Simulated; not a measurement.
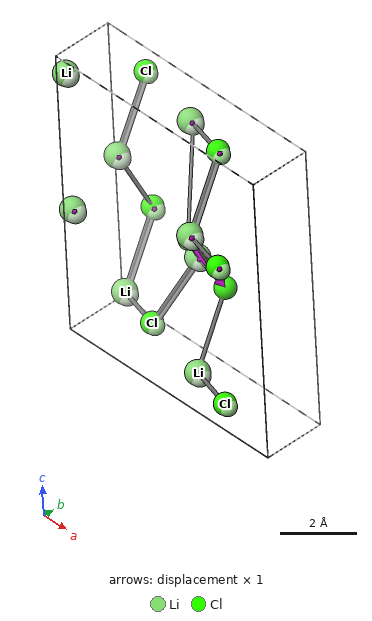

This is a relaxation of a defect cell of composition Li8Cl7 (started half-way along a vacancy jump, in the symmetry of that start). The starting structure is drawn faded, the final one solid; purple arrows show the displacements, at their true length.

A ball-and-stick model of the cell of the calculation (origin shifted), seen slightly off an axis.

Computed with DFT PBE, scalar-relativistic, plane waves, PAW.

The input:
```yaml
crystal:
  lattice:
    - [-1.9626901213, 3.3994790095, -6.2893910683]
    - [-1.9626901213, 3.3994790095, 6.2893910683]
    - [7.8507604851, 1.0e-10, 0.0]
  atoms:
    - { symbol: Li, position: [0.7277722151, 0.6055611183, 0.3333333333] }
    - { symbol: Li, position: [0.2277722151, 0.1055611183, 0.3333333333] }
    - { symbol: Li, position: [0.7277722151, 0.6055611183, 0.8333333333] }
    - { symbol: Li, position: [0.2277722151, 0.1055611183, 0.8333333333] }
    - { symbol: Li, position: [0.1444388817, 0.5222277849, 0.1666666667] }
    - { symbol: Li, position: [0.6444388817, 0.0222277849, 0.1666666667] }
    - { symbol: Li, position: [0.1444388817, 0.5222277849, 0.6666666667] }
    - { symbol: Li, position: [0.6444388817, 0.0222277849, 0.6666666667] }
    - { symbol: Cl, position: [0.4180606183, 0.9152727151, 0.3333333333] }
    - { symbol: Cl, position: [0.9180606183, 0.4152727151, 0.8333333333] }
    - { symbol: Cl, position: [0.4180606183, 0.9152727151, 0.8333333333] }
    - { symbol: Cl, position: [0.8347272849, 0.8319393817, 0.1666666667] }
    - { symbol: Cl, position: [0.1263939516, 0.3736060484, 0.25] }
    - { symbol: Cl, position: [0.8347272849, 0.8319393817, 0.6666666667] }
    - { symbol: Cl, position: [0.3347272849, 0.3319393817, 0.6666666667] }
basis:
  ecutwfc: 420
kpoints:
  mp_grid: { grid: [4, 4, 4] }
hamiltonian:
  xc: pbe
scf:
  occupations: { method: gaussian, width: 0.05 }
output:
  forces: true
  stress: true
  eigenvalues: true
  write_density: true
  write_potential: true
  elf: true
  volumetric_format: npy
relax:
  adjacent_minimum: "off"
  f_tol: 0.02
  max_steps: 60
  escape_saddle: false
```

Launched with:
```bash
dft run input.yaml --threads 4 --pin off --max-ram 9216MiB --backend cpu --events-out ev --progress --plain --runs-dir out
```

Which element moves most?

Chlorine: up to 1.80 Å, against 0.15 Å for lithium.

What happened in the run?

After 13 accepted moves (14 points after the start) the energy has fallen by 6.087 eV per cell of the calculation. Largest force component: 16 eV/Å at the start, 0.015 eV/Å at the end. 1 step only repeated the SCF at the same geometry. The atom that moves furthest is Cl13 (1.80 Å roughly along [3 0 −1]). Largest moves by element: Cl 1.80 Å, Li 0.15 Å. The cell stays as it was. Some distances before and after: Li7–Cl13 3.109 → 4.589 Å, Li1–Cl13 3.793 → 2.384 Å, Li4–Cl13 3.793 → 2.390 Å, Li5–Cl13 1.399 → 2.390 Å. New near contacts form: Li1–Cl13 (3.79 → 2.38 Å), Li4–Cl13 (3.79 → 2.39 Å). Bond angles that change, for instance: Cl9–Li2–Cl13 154.0° → 107.8°, Li2–Cl13–Li5 151.9° → 108.1°, Cl12–Li2–Cl13 85.7° → 110.9°.

Limits of the set-up: the cell has an odd number of electrons but was run without spin polarisation; the periodic images lie only 7.4 Å apart, so the values are limited by the cell's size.

Cost: the PBE relaxation behind this (15 atoms in its input) took 2.1 min (wall time) on 4 threads (processor not recorded). The program was a development build.
